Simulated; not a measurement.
## NiO2: geometry relaxation

NiO2 (C2/m, 3 atoms in the cell), computed with DFT PBE+D3(BJ), scalar-relativistic, plane waves, PAW, no spin polarisation.

The structure derives from an entry of the Crystallography Open Database.

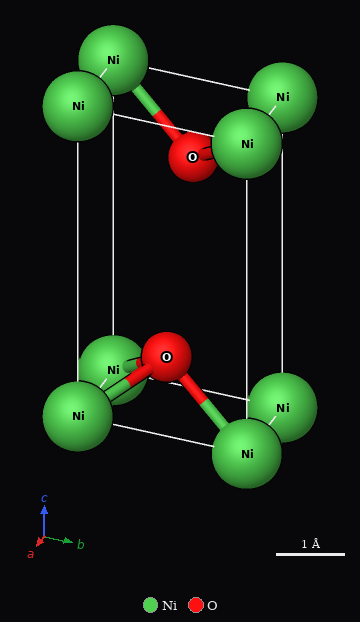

**Figure 1.** The input geometry (ball-and-stick view of the reduced cell, seen slightly off an axis). An atom can appear more than once, as a periodic image.

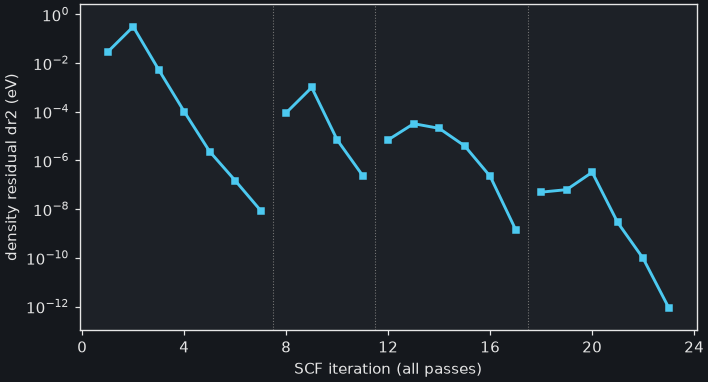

**Figure 2.** Convergence of the self-consistent field: density residual dr2 against the SCF iteration. The dotted lines part the SCF passes of the relaxation: geometry steps, rejected trials and re-solves on a re-selected basis. The passes take 7, 4, 6 and 6 iterations.

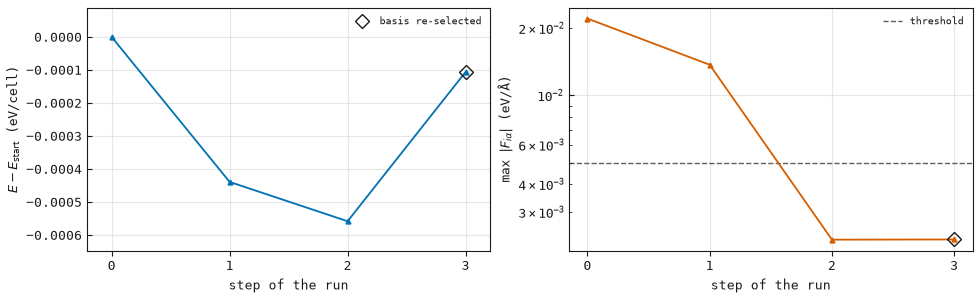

**Figure 3.** Progress of the relaxation, step by step (the first geometry is step 0 here and step 1 in the log). No atom moves by more than 0.005 Å relative to the cell. After 2 geometry steps the energy has fallen by 0.6 meV per cell of the calculation. Largest force component: 0.022 eV/Å at the start, 0.0023 eV/Å at the end. Pressure: −0.22 GPa at the start and −0.03 GPa at the end. A last SCF at the same geometry on a re-selected plane-wave basis shifts the energy by +0.5 meV per cell of the calculation.

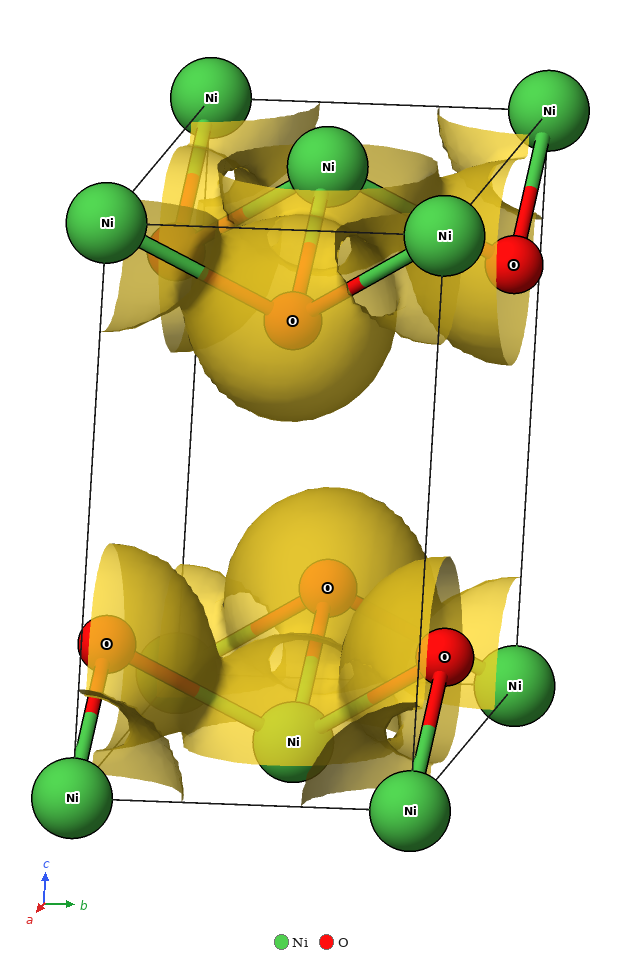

**Figure 4.** Isosurface of the valence electron density at 0.6 e/Å³ (yellow), seen slightly off an axis. Sticks mark near contacts. The outline is the cell set on symmetry axes. At this value the density is joined into sheets; it holds about 85 % of the electrons treated as valence (semicore included). On the grid the lowest density along these lines, outside the cores, is 0.81 e/Å³ (Ni–O, 1.88 Å). In a PAW calculation such maps are meaningful between the atoms, not at the nuclei.

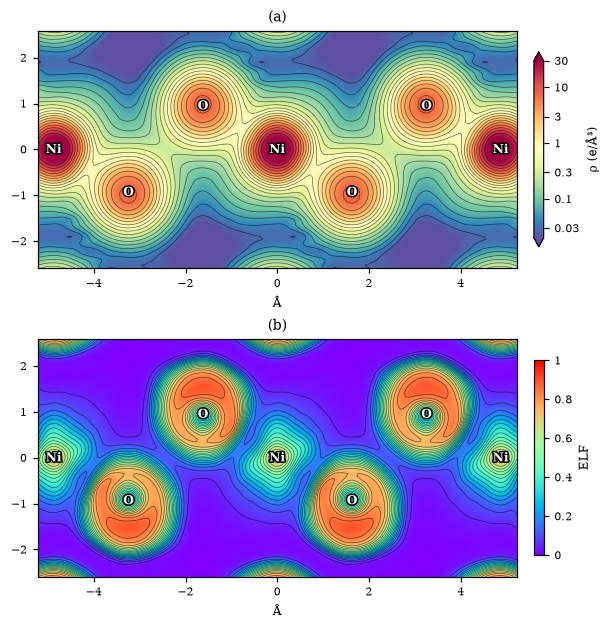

**Figure 5.** (a) valence electron density; (b) ELF on the (010) plane of the conventional cell. Atoms in the plane: Ni and O. Ni–O (1.88 Å): the density is about 0.81 e/Å³ at the midpoint; the ELF is about 0.30 at the midpoint. Away from the nuclei the density in this plane falls to 0.009 e/Å³ at its lowest. The strong features right at Ni lie inside the PAW spheres (semicore, d or f shells) and say nothing about bonding.

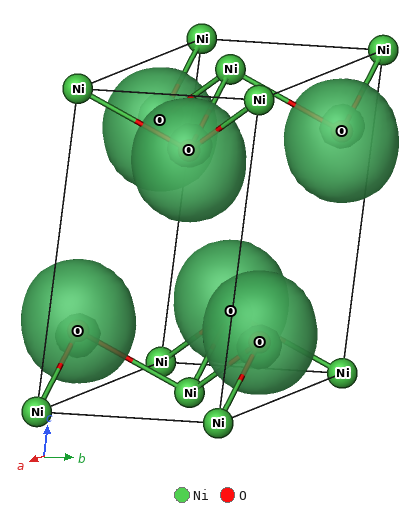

**Figure 6.** Isosurface of the ELF at 0.65 (green), seen slightly off an axis. Only the valence region is drawn (cores and ρ < 0.01 e/Å³ removed). Sticks mark near contacts. The outline is the cell set on symmetry axes. Profiles from the grid: Ni–O (1.88 Å): the ELF is about 0.30 at the midpoint.

These pictures come from the run below.

## Input file
```yaml
crystal:
  lattice:
    - [2.4368597335, -1.4064409976, 0.0011108103]
    - [2.4368597335, 1.4064409976, 0.0011108103]
    - [-1.6047038709, 0.0, 4.4939113503]
  atoms:
    - { symbol: Ni, position: [0.0, 0.0, 0.0] }
    - { symbol: O, position: [0.7355924675, 0.7355924675, 0.209818887] }
    - { symbol: O, position: [0.2644075325, 0.2644075325, 0.790181113] }
basis:
  ecutwfc: 420
kpoints:
  mp_grid: { grid: [12, 12, 6] }
hamiltonian:
  xc: pbe
  dispersion: d3bj
scf:
  occupations: { method: gaussian, width: 0.02 }
output:
  forces: true
  stress: true
  eigenvalues: true
  write_density: true
  write_potential: true
  elf: true
  volumetric_format: npy
relax:
  adjacent_minimum: "off"
  f_tol: 0.005
  max_steps: 80
  cell: { stress_tol: 0.05 }
```

Launch command:
```bash
dft run input.yaml --threads 2 --pin off --max-ram 5120MiB --backend cpu --events-out ev --progress --plain --runs-dir out
```

## The program's output
```
Engine: dft, x86_64-unknown-linux-gnu
Pseudopotentials: kind: paw
Pseudopotential: Ni, paw, valence charge 18, recommended cutoff 420 eV (normal), Ni.paw
Pseudopotential: O, paw, valence charge 6, recommended cutoff 420 eV (normal), O.paw
Functional definition: PBE
  parameter kappa = 0.804
  parameter beta = 0.06672455060314922
  exchange = pbe_x(kappa = kappa, mu = beta*pi^2/3)
  correlation = pbe_c(beta = beta)
Crystal: 3 atoms, lattice volume = 30.809 Å³
Basis set: ecut = 420 eV, 609 PW (Γ), exchange–correlation on 40×40×64 points (8 copies of the dense FFT grid, shifted against one another)
Bands: 19, of which v1, the nominal top of the filled ones, is band 15 counted from 1 (14 counted from 0)
Symmetry: 4 space group operations
Space group: C2/m (ITA 12), of the structure as read, at distance tolerance 3.1e-5 Å
k-points: 242 of 864
Non-local potential: Ni, projectors of the file, l = 0: 3, l = 1: 2, l = 2: 3, l = 3: 1
Non-local potential: O, projectors of the file, l = 0: 2, l = 1: 2, l = 2: 1
PAW form: soft (Blöchl's): semilocal exchange-correlation on the pseudo side does not see the compensation charge
PAW one-centre angular grid: Ni, 590 points (default); XC on 64 Gauss nodes
PAW one-centre angular grid: O, 110 points (default); XC on 64 Gauss nodes
Initial density: superposition of atomic densities (neutral atoms: chi_scale 0, normalization atom), corrected by the library's trained network
Initial wavefunctions: pseudopotential atomic-orbital guess
Functional: x = pbe(κ = 0.804, μ = 0.2195149727645171), c = pbe(β = 0.06672455060314922)
SCF iter   1: F=—  HF=-6972.211199 eV  |F-HF|=—  |Δ(HF+E_count)|=         —  Δρ=1.17e-2  dr2=2.89e-2  ethr=1.77e-3  ⟨swp⟩=5.5  Hψ=20051  notcnv=0
preconditioner: auto → none  [insulator: Δε(μ)=0.981 eV  Ē_g=12.738 eV  σ=0.020 eV  W_gap=1.00  n_scr=8 (ndim 8)  ℏωp=31.4 eV  f_vac=0.186  D(μ)=0.00/eV (n_scr^D=0)  ε∞_Penn≈7.1]
SCF iter   2: F=—  HF=-6972.241173 eV  |F-HF|=—  |Δ(HF+E_count)|=   3.00e-2  Δρ=3.65e-2  dr2=3.16e-1  ethr=9.62e-5  ⟨swp⟩=3.4  Hψ=10958  notcnv=0
SCF iter   3: F=—  HF=-6972.208499 eV  |F-HF|=—  |Δ(HF+E_count)|=   3.27e-2  Δρ=5.32e-3  dr2=5.35e-3  ethr=9.62e-5  ⟨swp⟩=3.5  Hψ=9453  notcnv=0
SCF iter   4: F=—  HF=-6972.208104 eV  |F-HF|=—  |Δ(HF+E_count)|=   3.95e-4  Δρ=1.04e-3  dr2=1.02e-4  ethr=1.78e-5  ⟨swp⟩=2.0  Hψ=6589  notcnv=0
SCF iter   5: F=—  HF=-6972.208137 eV  |F-HF|=—  |Δ(HF+E_count)|=   3.27e-5  Δρ=1.42e-4  dr2=2.32e-6  ethr=3.40e-7  ⟨swp⟩=2.5  Hψ=6512  notcnv=0
SCF iter   6: F=—  HF=-6972.208157 eV  |F-HF|=—  |Δ(HF+E_count)|=   2.08e-5  Δρ=2.79e-5  dr2=1.49e-7  ethr=7.75e-9  ⟨swp⟩=2.4  Hψ=7740  notcnv=0
SCF iter   7: F=-6972.208157 eV  HF=-6972.208157 eV  |F-HF|=1.05e-9  |Δ(HF+E_count)|=   3.93e-8  Δρ=7.58e-6  dr2=8.73e-9  ethr=3.33e-10  ⟨swp⟩=9.0  Hψ=32276  notcnv=0
SCF 1 converged in 7 iterations: F = -6972.208157 eV  dr2 = 8.73e-9
  greatest PAW one-centre occupation: 1.000 electrons in one spin orbital (limit 2), on the Ni atom at site 0 (counted from 0), in its partial waves of l = 0
relax step   1: F+E_penalty+E_count = -6972.20815741 eV  Δ(F+E_penalty+E_count) = +0.000e0 eV  max|allowed force component| = 2.208e-2 eV/Å  Δτ_max = 0.0000 Å  P = -0.222 GPa  Ω = 30.809 Å³  (7 SCF iters, dr2 threshold 1.00e-7 eV, accepted)
Crystal: 3 atoms, lattice volume = 30.741 Å³
Initial density: handed on by an earlier stage of this run
Initial wavefunctions: those handed on with the density
iter 1 solved again at ethr=2.91e-7 eV; its pass at ethr=3.10e-3 eV (dr2=8.74e-5 eV) is discarded
SCF iter   1: F=—  HF=-6972.208582 eV  |F-HF|=—  |Δ(HF+E_count)|=         —  Δρ=6.34e-4  dr2=9.13e-5  ethr=2.91e-7  ⟨swp⟩=2.1  Hψ=24777  notcnv=0
preconditioner: auto → none  [insulator: Δε(μ)=0.943 eV  Ē_g=12.753 eV  σ=0.020 eV  W_gap=1.00  n_scr=8 (ndim 8)  ℏωp=31.4 eV  f_vac=0.183  D(μ)=0.00/eV (n_scr^D=0)  ε∞_Penn≈7.1]
SCF iter   2: F=—  HF=-6972.208700 eV  |F-HF|=—  |Δ(HF+E_count)|=   1.18e-4  Δρ=2.11e-3  dr2=1.00e-3  ethr=2.91e-7  ⟨swp⟩=2.1  Hψ=8172  notcnv=0
SCF iter   3: F=—  HF=-6972.208595 eV  |F-HF|=—  |Δ(HF+E_count)|=   1.05e-4  Δρ=2.17e-4  dr2=7.00e-6  ethr=2.91e-7  ⟨swp⟩=2.1  Hψ=7432  notcnv=0
SCF iter   4: F=-6972.208596 eV  HF=-6972.208596 eV  |F-HF|=1.48e-8  |Δ(HF+E_count)|=   8.44e-7  Δρ=5.38e-5  dr2=2.39e-7  ethr=1.00e-9  ⟨swp⟩=8.6  Hψ=35863  notcnv=0
SCF 2 converged in 4 iterations: F = -6972.208596 eV  dr2 = 2.39e-7
relax step   2: F+E_penalty+E_count = -6972.20859618 eV  Δ(F+E_penalty+E_count) = -4.388e-4 eV  max|allowed force component| = 1.371e-2 eV/Å  Δτ_max = 0.0016 Å  P = -0.108 GPa  Ω = 30.741 Å³  energy of the carried Pulay correction = +3.782e-4 eV  (4 SCF iters, dr2 threshold 3.00e-7 eV, accepted)
Crystal: 3 atoms, lattice volume = 30.723 Å³
iter 1 solved again at ethr=2.33e-8 eV; its pass at ethr=3.10e-3 eV (dr2=7.00e-6 eV) is discarded
SCF iter   1: F=—  HF=-6972.208696 eV  |F-HF|=—  |Δ(HF+E_count)|=         —  Δρ=2.82e-4  dr2=7.07e-6  ethr=2.33e-8  ⟨swp⟩=3.0  Hψ=24690  notcnv=0
preconditioner: auto → none  [insulator: Δε(μ)=0.944 eV  Ē_g=12.757 eV  σ=0.020 eV  W_gap=1.00  n_scr=8 (ndim 8)  ℏωp=31.4 eV  f_vac=0.183  D(μ)=0.00/eV (n_scr^D=0)  ε∞_Penn≈7.1]
SCF iter   2: F=—  HF=-6972.208719 eV  |F-HF|=—  |Δ(HF+E_count)|=   2.23e-5  Δρ=3.69e-4  dr2=3.25e-5  ethr=2.33e-8  ⟨swp⟩=2.0  Hψ=6859  notcnv=0
SCF iter   3: F=—  HF=-6972.208717 eV  |F-HF|=—  |Δ(HF+E_count)|=   1.13e-6  Δρ=3.20e-4  dr2=2.09e-5  ethr=2.33e-8  ⟨swp⟩=2.7  Hψ=7920  notcnv=0
SCF iter   4: F=—  HF=-6972.208716 eV  |F-HF|=—  |Δ(HF+E_count)|=   1.58e-6  Δρ=1.40e-4  dr2=3.96e-6  ethr=2.33e-8  ⟨swp⟩=1.0  Hψ=4598  notcnv=0
SCF iter   5: F=—  HF=-6972.208716 eV  |F-HF|=—  |Δ(HF+E_count)|=   2.92e-7  Δρ=3.39e-5  dr2=2.23e-7  ethr=1.32e-8  ⟨swp⟩=1.0  Hψ=4598  notcnv=0
SCF iter   6: F=-6972.208715 eV  HF=-6972.208715 eV  |F-HF|=8.63e-10  |Δ(HF+E_count)|=   9.06e-9  Δρ=3.09e-6  dr2=1.43e-9  ethr=2.67e-10  ⟨swp⟩=7.0  Hψ=28966  notcnv=0
SCF 3 converged in 6 iterations: F = -6972.208715 eV  dr2 = 1.43e-9
relax step   3: F+E_penalty+E_count = -6972.20871550 eV  Δ(F+E_penalty+E_count) = -1.193e-4 eV  max|allowed force component| = 2.258e-3 eV/Å  Δτ_max = 0.0008 Å  P = -0.005 GPa  Ω = 30.723 Å³  energy of the carried Pulay correction = +4.814e-4 eV  (6 SCF iters, dr2 threshold 8.02e-8 eV, accepted)
Initial wavefunctions: pseudopotential atomic-orbital guess (no wavefunctions were taken with the density)
iter 1 solved again at ethr=8.25e-8 eV; its pass at ethr=3.10e-3 eV (dr2=2.47e-5 eV) is discarded
SCF iter   1: F=—  HF=-6972.208244 eV  |F-HF|=—  |Δ(HF+E_count)|=         —  Δρ=3.28e-5  dr2=5.00e-8  ethr=8.25e-8  ⟨swp⟩=4.0  Hψ=34665  notcnv=0
SCF iter   2: F=—  HF=-6972.208263 eV  |F-HF|=—  |Δ(HF+E_count)|=   1.88e-5  Δρ=2.03e-5  dr2=6.33e-8  ethr=1.67e-10  ⟨swp⟩=2.8  Hψ=8924  notcnv=0
SCF iter   3: F=—  HF=-6972.208263 eV  |F-HF|=—  |Δ(HF+E_count)|=   4.21e-8  Δρ=3.89e-5  dr2=3.28e-7  ethr=1.67e-10  ⟨swp⟩=2.1  Hψ=6955  notcnv=0  recentre
SCF iter   4: F=—  HF=-6972.208263 eV  |F-HF|=—  |Δ(HF+E_count)|=   2.82e-8  Δρ=5.55e-6  dr2=2.83e-9  ethr=1.67e-10  ⟨swp⟩=2.3  Hψ=6916  notcnv=0
SCF iter   5: F=—  HF=-6972.208263 eV  |F-HF|=—  |Δ(HF+E_count)|=   2.87e-9  Δρ=8.19e-7  dr2=9.42e-11  ethr=9.44e-12  ⟨swp⟩=2.4  Hψ=6756  notcnv=0
SCF iter   6: F=-6972.208263 eV  HF=-6972.208263 eV  |F-HF|=9.09e-13  |Δ(HF+E_count)|=  2.82e-11  Δρ=8.11e-8  dr2=9.03e-13  ethr=1.00e-12  ⟨swp⟩=6.1  Hψ=22328  notcnv=0
SCF 4 converged in 6 iterations: F = -6972.208263 eV  dr2 = 9.03e-13
relax step   4: F+E_penalty+E_count = -6972.20826285 eV  Δ(F+E_penalty+E_count) = +4.527e-4 eV  max|allowed force component| = 2.263e-3 eV/Å  Δτ_max = 0.0000 Å  P = -0.031 GPa  Ω = 30.723 Å³  stress off target by 4.24e-2 GPa  SCF on the basis re-selected at this cell (its energy is not comparable with the rows above)  (6 SCF iters)
basis re-selected at this cell: Δ(F+E_penalty+E_count) = +4.527e-4 eV, ΔP = -0.026 GPa vs the last step (what re-selecting the basis moved, of the pressure what is left beyond the Pulay correction that the steps carried, after the strain that the cell walked since its last selection, with what the two solves' SCF thresholds leave and, on support functions, any second-order correction that the steps lacked; it is no measure of the basis error at this ecutwfc). This SCF's stress stands 4.24e-2 GPa from its target on what of the cell is left free (relax.cell.stress_tol is 5.00e-2 GPa) and its largest allowed force component is 2.26e-3 eV/Å (relax.f_tol is 5.00e-3 eV/Å): within both
SCF converged after 6 iterations
Free energy (F): -6972.208263 eV
Harris-Foulkes:  -6972.208263 eV  (|F-HF|=9.09e-13)
Internal energy: -6972.208263 eV  (E = F + TS)
E sigma→0 (E₀):  -6972.208263 eV
Fermi energy:    8.085898 eV
--- Per-component energies (eV) ---
  E_band       = -493.334075
  E_kinetic    = 623.525920
  E_local      = -5880.816084  (includes V_loc(G=0)·N_el)
  E_nonlocal   = 722.118611
  E_hartree    = 2456.631438
  E_xc         = -231.018165
  E_vxc        = -295.872835  (∫ρ·V_xc dr)
  E_paw        = -1934.181986  (= ΣΔE_a)
  E_vpaw       = -575.557319  (= ΣTr[D̂ρ^β])
  E_aug_tail   = 0.004779  (compensation charges beyond the density's cutoff)
  E_ewald      = -2727.999503
  E_disp       = -0.473273  (pairwise vdW)
  E_smearing   = -0.000000  (= −TS)
  E_closure    = 0.000000  (closes the sum)
  Σ components = -6972.208263   (vs F -6972.208263, Δ=0.00e0)
--- Forces (eV/Å), atoms counted from 1 ---
  atom   1  Ni     0.00000000     0.00000000     0.00000000
  atom   2  O      0.00226302     0.00000000    -0.00052997
  atom   3  O     -0.00226302     0.00000000     0.00052997
  max |Σ_I F_I| component: 4.34e-19 eV/Å
--- Stress (GPa, compression-positive) ---
       -0.041826      -0.000000       0.001777
       -0.000000      -0.014115       0.000000
        0.001777       0.000000      -0.036419
  P = ⅓ Tr σ = -0.0308 GPa (-0.308 kbar)
--- Band table (eV; the first three rows and the last of 242) ---
  k-point 0: bands = ["-96.5869", "-57.0222", "-57.0221", "-56.7376", "-11.9825", "-9.4852", "1.7953", "2.1484", "2.1494", "5.5018", "5.5020", "6.5421", "6.5438", "7.0074", "7.2315", "9.8211", "9.8222", "15.3627", "18.6579"]
  k-point 1: bands = ["-96.5869", "-57.0222", "-57.0221", "-56.7376", "-11.9478", "-9.5471", "1.9757", "2.1529", "2.1536", "5.5024", "5.5026", "6.5273", "6.5280", "6.5669", "7.3990", "9.8305", "9.8306", "15.7127", "18.6064"]
  k-point 2: bands = ["-96.5869", "-57.0222", "-57.0221", "-56.7376", "-11.8735", "-9.6750", "2.1620", "2.1621", "2.3994", "5.5038", "5.5041", "5.8930", "6.4937", "6.4954", "7.4780", "9.8476", "9.8494", "16.5802", "18.3193"]
  k-point 241: bands = ["-96.5826", "-57.0695", "-57.0337", "-56.7308", "-10.0576", "-10.0224", "1.1679", "2.8344", "3.1353", "3.6243", "4.9241", "5.6335", "5.8600", "5.9965", "6.5982", "9.0221", "9.6804", "20.5520", "20.9509"]
--- Relaxed structure (3 steps of the walk, 3 accepted, 1 SCFs on fresh bases) ---
  F+E_penalty+E_count = -6972.20826285 eV   max|allowed force component| = 2.263e-3 eV/Å   (the final SCF, on the basis selected at the relaxed cell)
  cell:  # Å, volume = 30.7225 Å³
    - [2.436653440790564, -1.406819578293637, -0.0003836487238951462]
    - [2.436653440790564, 1.406819578293637, -0.0003836487238951479]
    - [-1.6073183393058583, -2.765512710343703e-18, 4.481456588288208]
  atoms:
    - { symbol: Ni, position: [2.2044471845947385e-36, 2.2044471845947385e-36, 6.695227295430535e-36] }
    - { symbol: O, position: [0.7359720421067865, 0.7359720421067865, 0.21011844560108128] }
    - { symbol: O, position: [0.26402795789321354, 0.26402795789321354, 0.7898815543989189] }
```

## Trajectory as extended XYZ (Å, eV, eV/Å), 4 frames, from step=1 to step=4
```
3
Lattice="2.4369 -1.4064 0.0011 2.4369 1.4064 0.0011 -1.6047 0.0000 4.4939" Properties=species:S:1:pos:R:3:forces:R:3 step=1 energy=-6972.20816 pressure_GPa=-0.22
Ni    0.0000    0.0000    0.0000    0.0000   0.0000   0.0000
O     3.2484    0.0000    0.9445    0.0070   0.0000  -0.0221
O     0.0206    0.0000    3.5516   -0.0070   0.0000   0.0221
3
Lattice="2.4368 -1.4066 0.0004 2.4368 1.4066 0.0004 -1.6059 0.0000 4.4840" Properties=species:S:1:pos:R:3:forces:R:3 step=2 energy=-6972.20860 pressure_GPa=-0.11
Ni    0.0000    0.0000    0.0000    0.0000   0.0000   0.0000
O     3.2485    0.0000    0.9430    0.0055   0.0000  -0.0137
O     0.0191    0.0000    3.5419   -0.0055   0.0000   0.0137
3
Lattice="2.4367 -1.4068 -0.0004 2.4367 1.4068 -0.0004 -1.6073 0.0000 4.4815" Properties=species:S:1:pos:R:3:forces:R:3 step=3 energy=-6972.20871 pressure_GPa=-0.00
Ni    0.0000    0.0000    0.0000    0.0000   0.0000   0.0000
O     3.2489    0.0000    0.9411    0.0023   0.0000  -0.0006
O     0.0171    0.0000    3.5396   -0.0023   0.0000   0.0006
3
Lattice="2.4367 -1.4068 -0.0004 2.4367 1.4068 -0.0004 -1.6073 0.0000 4.4815" Properties=species:S:1:pos:R:3:forces:R:3 step=4 energy=-6972.20826 pressure_GPa=-0.03
Ni    0.0000    0.0000    0.0000    0.0000   0.0000   0.0000
O     3.2489    0.0000    0.9411    0.0023   0.0000  -0.0005
O     0.0171    0.0000    3.5396   -0.0023   0.0000   0.0005
```

## Results in brief

```json
{"quantity": "outcome", "value": "converged"}
{"quantity": "space group (tolerance 0.01 Å)", "value": "C2/m (12)"}
{"quantity": "electrons treated", "value": "30"}
{"quantity": "free energy", "value": "−6972.2083 eV"}
{"quantity": "Fermi energy", "value": "8.086 eV"}
{"quantity": "gap on the k-point mesh", "value": "0.94 eV"}
{"quantity": "pressure", "value": "−0.03 GPa"}
{"quantity": "final volume", "value": "30.72 Å³"}
{"quantity": "largest force (length of the vector) at the end", "value": "0.002 eV/Å"}
{"quantity": "final cell", "value": "a = 2.814 Å, b = 2.814 Å, c = 4.761 Å, α = 107.01°, β = 107.01°, γ = 60.00°"}
{"quantity": "hardware", "value": "2 threads of Intel Xeon (Sapphire Rapids), 32 GiB of memory available, shared host"}
{"quantity": "wall time", "value": "12 s (CPU time 22 s)"}
{"quantity": "peak memory", "value": "0.49 GiB"}
```
